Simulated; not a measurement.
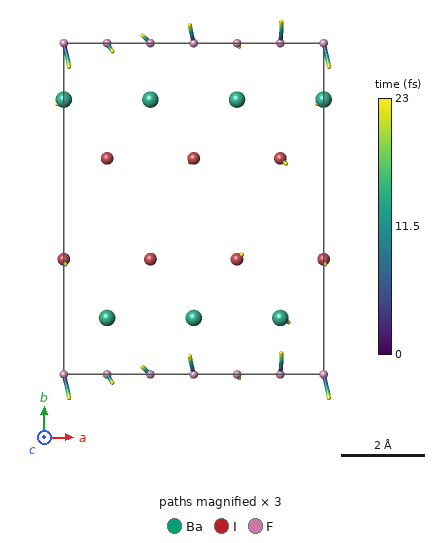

A Born-Oppenheimer molecular dynamics run of an 18-atom cell of BaIF (set up in P4/nmm), 23 fs long. Dots mark each atom's position at evenly spaced times, coloured by time; spheres stand at the starting positions. The excursions are magnified 3 times. Seen along the c axis in the simulation cell.

The calculation used DFT PBE, scalar-relativistic, plane waves, PAW. Run with plane-wave cutoff 420 eV; k-point mesh 2 × 1 × 2; Fermi-Dirac smearing 0.0388 eV; volume 1.01 times that of the reference crystal; Nosé-Hoover thermostat (NVT); set temperature 450 K; time step 1 fs.

The input:
```yaml
crystal:
  lattice:
    - [-4.6694619076, 4.6694619076, 0.0]
    - [0.0, 0.0, -7.9884520216]
    - [-4.6694619076, -9.3389238152, 0.0]
  atoms:
    - { symbol: Ba, position: [0.0, 0.8296, 0.5] }
    - { symbol: Ba, position: [0.3333333333, 0.8296, 0.1666666667] }
    - { symbol: Ba, position: [0.6666666667, 0.8296, 0.8333333333] }
    - { symbol: Ba, position: [0.5, 0.1704, 0.5] }
    - { symbol: Ba, position: [0.8333333333, 0.1704, 0.1666666667] }
    - { symbol: Ba, position: [0.1666666667, 0.1704, 0.8333333333] }
    - { symbol: I, position: [0.0, 0.3478, 0.5] }
    - { symbol: I, position: [0.3333333333, 0.3478, 0.1666666667] }
    - { symbol: I, position: [0.6666666667, 0.3478, 0.8333333333] }
    - { symbol: I, position: [0.5, 0.6522, 0.5] }
    - { symbol: I, position: [0.8333333333, 0.6522, 0.1666666667] }
    - { symbol: I, position: [0.1666666667, 0.6522, 0.8333333333] }
    - { symbol: F, position: [0.3333333333, 0.0, 0.6666666667] }
    - { symbol: F, position: [0.6666666667, 0.0, 0.3333333333] }
    - { symbol: F, position: [0.0, 0.0, 0.0] }
    - { symbol: F, position: [0.1666666667, 0.0, 0.3333333333] }
    - { symbol: F, position: [0.5, 0.0, 0.0] }
    - { symbol: F, position: [0.8333333333, 0.0, 0.6666666667] }
basis:
  ecutwfc: 420
kpoints:
  mp_grid: { grid: [2, 1, 2], shift: [0.5, 0.0, 0.5] }
hamiltonian:
  xc: pbe
scf:
  occupations: { method: fermi_dirac, width: 0.0388 }
  lower_state_search: "off"
  convergence: { dr2_threshold: 1.0e-07 }
output:
  forces: true
  stress: true
md:
  timestep: 1.0
  n_steps: 23
  ensemble: nvt_nose_hoover
  temperature: 450.0
  initial_velocities: maxwell_boltzmann
  seed: 95404
```

Run as
```bash
dft run input.yaml --threads 4 --pin off --max-ram 5120MiB --backend cpu --events-out ev --progress --plain --runs-dir out
```

### Describe the motion.

Root-mean-square distances from the starting positions over the second half, with the common drift of all atoms taken out: F 0.12 Å, I 0.06 Å, Ba 0.05 Å. The run lasts only 23 fs, too short to tell vibration from diffusion. The conserved quantity stays between 0 and 0.0043 meV per atom of its start. A straight-line fit has a slope that amounts to +0.0043 meV per atom over 23 fs (under 0.1 % of the mean kinetic energy), and the ripple about it is under 0.1 % of the kinetic energy's fluctuation. With a drift under 2 % and a ripple under 7 %, the integration is accurate.

The PBE dynamics run behind this (18 atoms in its input) needed 2.1 min (wall time) on 4 threads of Arm Neoverse N1, with a peak memory of 1.1 GiB. The host was shared with other jobs. The program was a development build.
